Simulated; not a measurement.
Consider Si₃N₄.

Input file:

```
crystal:
  lattice:
    - [-3.2213760741, 3.2213760741, 3.2213760741]
    - [3.2213760741, -3.2213760741, 3.2213760741]
    - [3.2213760741, 3.2213760741, -3.2213760741]
  atoms:
    - { symbol: Si, position: [0.375, 0.25, 0.625] }
    - { symbol: Si, position: [0.625, 0.375, 0.25] }
    - { symbol: Si, position: [0.875, 0.125, 0.75] }
    - { symbol: Si, position: [0.25, 0.625, 0.375] }
    - { symbol: Si, position: [0.75, 0.875, 0.125] }
    - { symbol: Si, position: [0.125, 0.75, 0.875] }
    - { symbol: "N", position: [0.5, 0.0, 0.0625071014] }
    - { symbol: "N", position: [0.5625071014, 0.5, 0.0] }
    - { symbol: "N", position: [0.9374928986, 0.9374928986, 0.9374928986] }
    - { symbol: "N", position: [0.0, 0.5625071014, 0.5] }
    - { symbol: "N", position: [0.4374928986, 0.4374928986, 0.4374928986] }
    - { symbol: "N", position: [0.0, 0.0625071014, 0.5] }
    - { symbol: "N", position: [0.5, 0.0, 0.5625071014] }
    - { symbol: "N", position: [0.0625071014, 0.5, 0.0] }
kpoints:
  mp_grid: { grid: [4, 4, 4] }
  band_path:
    path:
      - [0.0, 0.0, 0.0]
      - [0.5, -0.5, 0.5]
      - [0.0, 0.0, 0.5]
      - [0.25, 0.25, 0.25]
      - [-0.005208, 0.333333, 0.333333]
      - [0.145833, 0.145833, -0.145833]
      - [0.0, 0.0, 0.2]
    npoints: 1
hamiltonian:
  xc: pbe0
scf:
  occupations: { method: fixed }
  n_extra_bands: 7
output:
  forces: true
  stress: true
  eigenvalues: true
  write_density: true
  write_potential: true
  elf: true
  volumetric_format: npy
```

Below, planes, directions and counts refer to the conventional cell (a = 6.44 Å, b = 6.44 Å, c = 6.44 Å, α = 90.00°, β = 90.00°, γ = 90.00°).

Space group I-43d; a cell that goes back to a database of computed crystals (as listed there, or changed since), not necessarily the ambient phase; started from the database structure prototype, which need not be the ambient phase.

These are results of DFT, PBE0, plane waves, PAW, not measurements.

Question: What can the converged valence pseudo-density and electron localisation function tell about the bonding?

Answer: Si–N (1.74 Å): ρ is about 1.1 e/Å³ halfway; the ELF peaks at about 0.90 between the atoms (a shared but strongly polarised pair).

Question: Metal or insulator at this level of theory?

Answer: It is gapped, with a Kohn–Sham gap of 6.3 eV on the k-point mesh, an upper bound to the gap of this method.

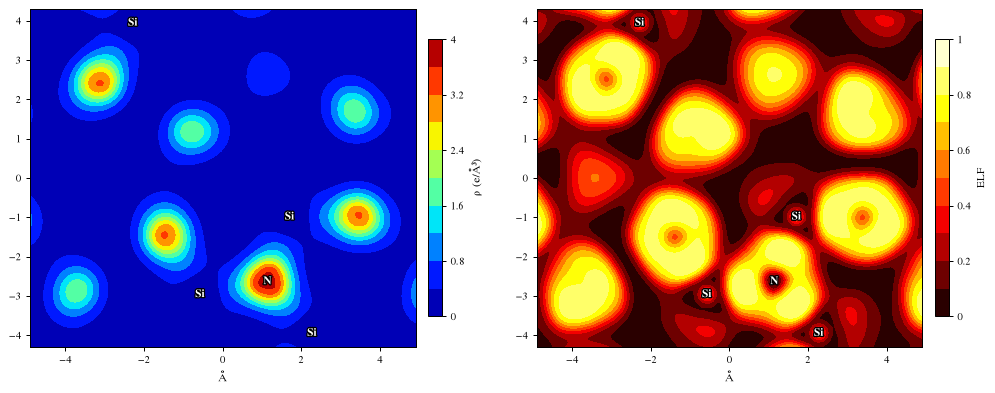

Computed valence pseudo-density and electron localisation function on the (111) plane of the conventional cell, in this order. Atoms just off the plane (Si, 0.9 Å away and N, 0.3 Å away) can leave unmarked features too.

Core electrons are frozen (PAW), and the valence fields are smoothed inside the atomic spheres.

Cost: the PBE0 single point behind this (14 atoms in its input) took 45 s on one NVIDIA H100 GPU, with 2 threads of AMD EPYC 7R13 (Zen 3). The host was shared, so the time is rough. The program was a development build.
